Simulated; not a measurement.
## Electronic structure of BaPbO3 in real space

Input

```
crystal:
  lattice:
    - [4.3329434668, 0.0, 0.0]
    - [0.0, 4.3329434668, 0.0]
    - [0.0, 0.0, 4.3329434668]
  atoms:
    - { symbol: Pb, position: [0.0, 0.0, 0.0] }
    - { symbol: Ba, position: [0.5, 0.5, 0.5] }
    - { symbol: O, position: [0.5, 0.0, 0.0] }
    - { symbol: O, position: [0.0, 0.0, 0.5] }
    - { symbol: O, position: [0.0, 0.5, 0.0] }
hamiltonian:
  xc: pbesol
  pseudopotentials: { kind: paw }
kpoints:
  mp_grid: { grid: [6, 6, 6] }
scf:
  occupations: { method: fermi_dirac, width: 0.05 }
output:
  forces: true
  stress: true
  eigenvalues: true
  write_density: true
  write_potential: true
  elf: true
  volumetric_format: npy
```

Launched as:

```sh
dft run input.yaml --threads 2 --pin off --max-ram 5632MiB --backend cpu --events-out ev --progress --plain --runs-dir out
```

Below, planes, directions and counts refer to the conventional cell (a = 4.33 Å, b = 4.33 Å, c = 4.33 Å, α = 90.00°, β = 90.00°, γ = 90.00°).

Space group Pm-3m; a cell that goes back to a database of computed crystals (as listed there, or changed since), not necessarily the ambient phase; computed pressure about −4 GPa in this cell.

The calculation used an electronic-structure code, Kohn-Sham DFT of a periodic cell, PBEsol, built-in PAW.

Core electrons are frozen (PAW), and the valence fields are smoothed inside the atomic spheres.

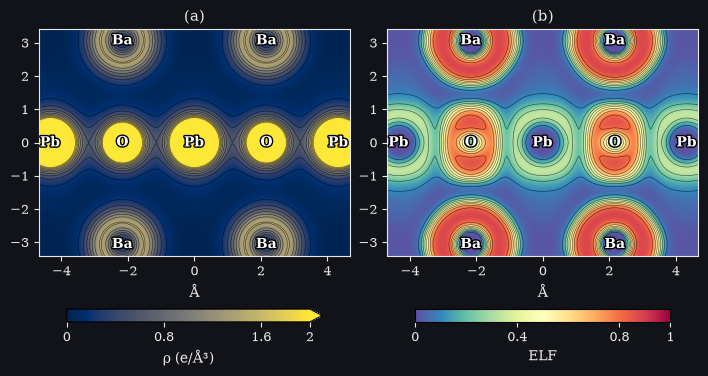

Figure 1. (a) valence pseudo-density; (b) electron localisation function on the (11̄0) plane of the conventional cell.

Interpret the plot.

Answer. The plane passes through Pb, Ba and O nuclei. Pb–O (2.17 Å): ρ at the midpoint is about 0.62 e/Å³; the ELF peaks at about 0.75 in the valence shell of O, 0.6 Å from its nucleus, and drops to about 0.20 between the two atoms. Ba–O (3.06 Å): ρ at the midpoint is about 0.12 e/Å³; the ELF is about 0.10 at the midpoint: no localised pair shows between them. Between the atoms the lowest density in this plane is 0.02 e/Å³. The features right at Ba lie inside the PAW spheres, where the map follows smoothed inner orbitals and isn't to be read closely.

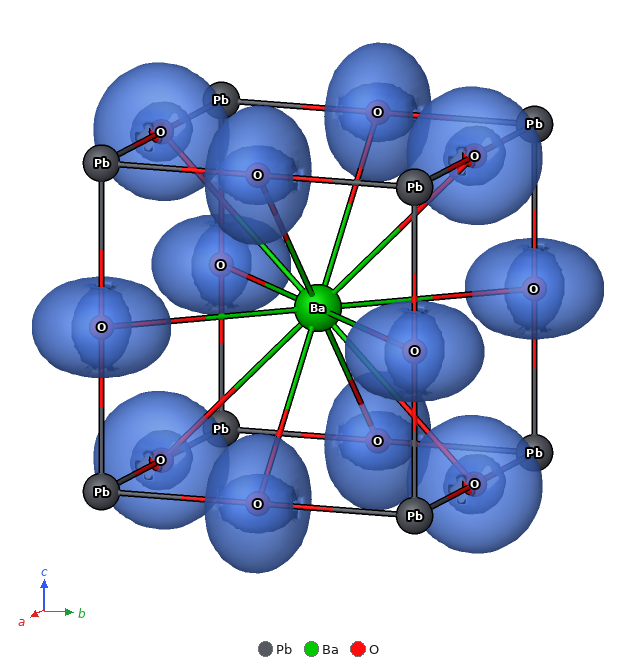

Figure 2. Isosurface of the ELF at 0.75 (blue), seen slightly off an axis. Core shells and regions of very low density are left out. Sticks mark near contacts.

Identify the bonds, lone pairs and shells in this picture.

Answer. At this value the surface marks out three regions wrapped around O (the valence shell of each), counted in one cell of 5 atoms. Any copies at cell faces, edges or corners count once.

Does the calculation give a band gap?

Answer. It is gapless in this calculation (a metal or semimetal).
